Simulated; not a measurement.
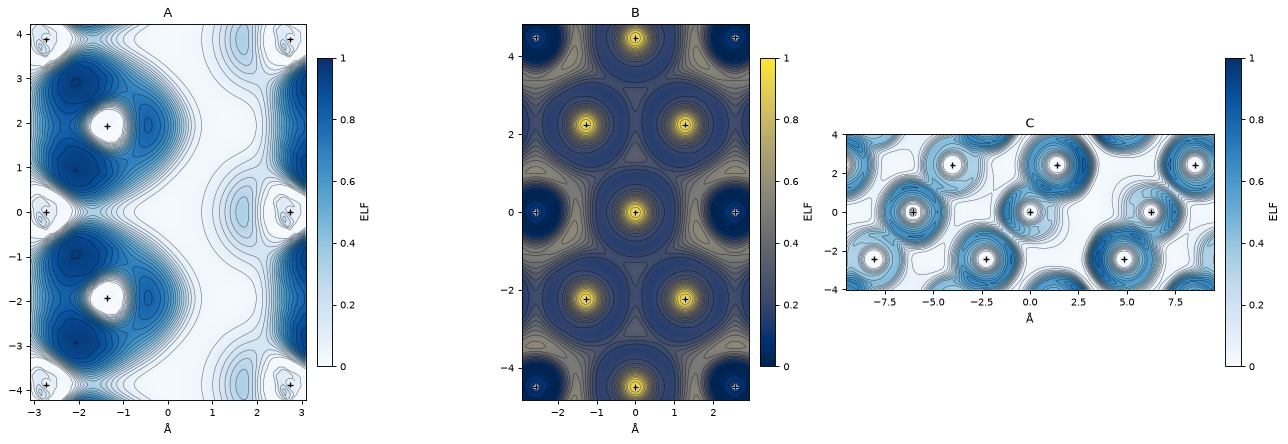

The electron localisation function of 3 systems, each on a plane through atoms (crosses mark nuclei in the plane).

Theory: DFT r2SCAN, scalar-relativistic, plane waves, PAW.

System 1: AlP, the (011) plane of the conventional cell. Space group F-43m.

```
CELL_PARAMETERS angstrom
5.47852 0.00000 0.00000
0.00000 0.00000 -5.47852
0.00000 5.47852 0.00000
ATOMIC_POSITIONS crystal
Al 0.50000 0.50000 0.00000
Al 0.00000 0.50000 0.50000
Al 0.00000 0.00000 0.00000
Al 0.50000 0.00000 0.50000
P 0.25000 0.75000 0.25000
P 0.75000 0.75000 0.75000
P 0.75000 0.25000 0.25000
P 0.25000 0.25000 0.75000
```

System 2: Ge2Sb2Te5, the (110) plane of the conventional cell. Space group P-3m1; a cell that goes back to a database of computed crystals (as listed there, or changed since), not necessarily the ambient phase.

```
CELL_PARAMETERS angstrom
4.22693 0.00000 0.00000
-2.11347 3.66063 0.00000
0.00000 0.00000 18.31746
ATOMIC_POSITIONS crystal
Ge 0.00000 0.00000 0.32931
Ge 0.00000 0.00000 0.67069
Sb 0.33333 0.66667 0.11087
Sb 0.66667 0.33333 0.88913
Te 0.00000 0.00000 0.00000
Te 0.33333 0.66667 0.79411
Te 0.66667 0.33333 0.20589
Te 0.33333 0.66667 0.40572
Te 0.66667 0.33333 0.59428
```

System 3: AlCu3, the (100) plane of the conventional cell. Space group Pmmn; a cell that goes back to a database of computed crystals (as listed there, or changed since), not necessarily the ambient phase; computed without spin polarisation.

```xyz
8
Lattice="4.1882 0.0000 0.0000 0.0000 5.1300 0.0000 0.0000 0.0000 4.4851" Properties=species:S:1:pos:R:3 pbc="T T T"
Al    0.0000    0.0000    2.9802
Al    2.0941    2.5650    1.5049
Cu    0.0000    2.5650    2.9923
Cu    2.0941    0.0000    1.4928
Cu    0.0000    1.2871    0.7347
Cu    0.0000    3.8429    0.7347
Cu    2.0941    1.2779    3.7503
Cu    2.0941    3.8521    3.7503
```

### Match each panel to its system.

Panel A is system 1, AlP: the plane holds Al and P. Al–P (2.37 Å): the ELF peaks at about 0.95 between the atoms: a shared electron pair. Panel B is system 3, AlCu3: the plane holds Al and Cu. Cu–Cu (2.57 Å): the ELF is about 0.25 at the midpoint (no localised pair shows between them). Panel C is system 2, Ge2Sb2Te5: the plane holds Ge, Sb and Te. Ge–Te (2.81 Å): the ELF peaks at about 0.70 in the valence shell of Te, 1.3 Å from its nucleus, and is about 0.70 at the midpoint.

Wall time of the runs: r2SCAN cell relaxation (2 runs, 2 to 8 atoms), 7.1 s to 5.7 min each; r2SCAN single point (9 atoms), 9.1 min. They ran on 2 threads of various Arm Neoverse and Intel Xeon processors. Launch command: `dft run input.yaml --threads 2 --pin off --max-ram 5120MiB --backend cpu --events-out ev --progress --plain --runs-dir out`. Each time covers all that its run computed. The hosts were shared, so the times are rough. The program was a development build.
